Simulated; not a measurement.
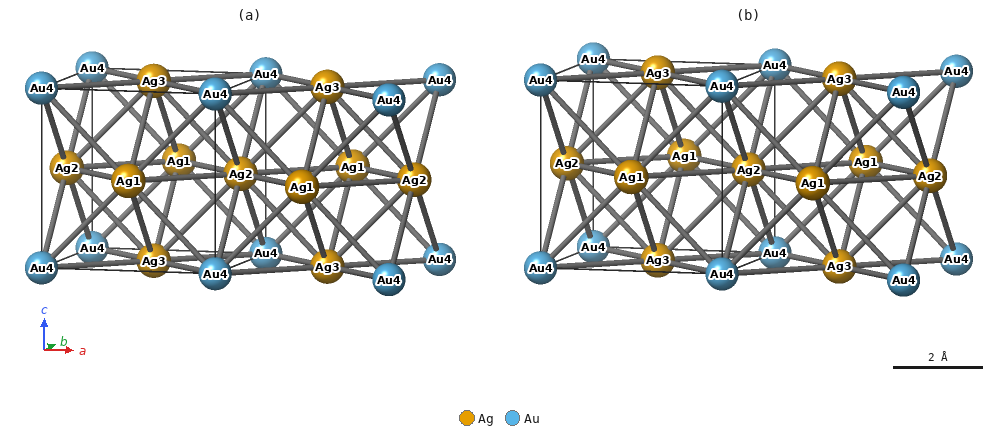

Left: a symmetric starting cell of Ag₃Au. Right: the same structure after one change, at the same scale. The picture is a ball-and-stick view of the cell of the calculation, repeated 2 × 1 × 1 with one cell outlined, seen slightly off an axis.

The calculation used DFT PBE, scalar-relativistic, plane waves, PAW. (plane-wave cutoff 420 eV; k-point mesh 10 × 10 × 10; occupations gaussian; smearing width 0.1 eV; no spin polarisation)

What distinguishes the right structure from the left one?

Answer. All lengths are scaled by +4.5 % (volume +14.1 %), the atoms keeping their fractional coordinates. No relaxation follows. The starting cell wasn't computed here and needn't be at equilibrium, so pressure and forces aren't due to the change alone.

How do the computed properties respond?

Answer. The pressure is −7.9 GPa (not all of it need come from the change, since the unchanged cell can be under pressure at this level too). All forces vanish by symmetry. Some distances before and after: Ag–Au 2.907 → 3.038 Å, Ag–Ag 2.907 → 3.038 Å. The space group stays Pm-3m (No. 221).

Cost: the PBE single point behind this (4 atoms in its input) took 18 s (wall time) on one thread (processor not recorded). Launch command: `dft run input.yaml --threads 1 --pin off --max-ram 1331MiB --backend cpu --events-out ev --progress --plain --runs-dir out`. The program was a development build.
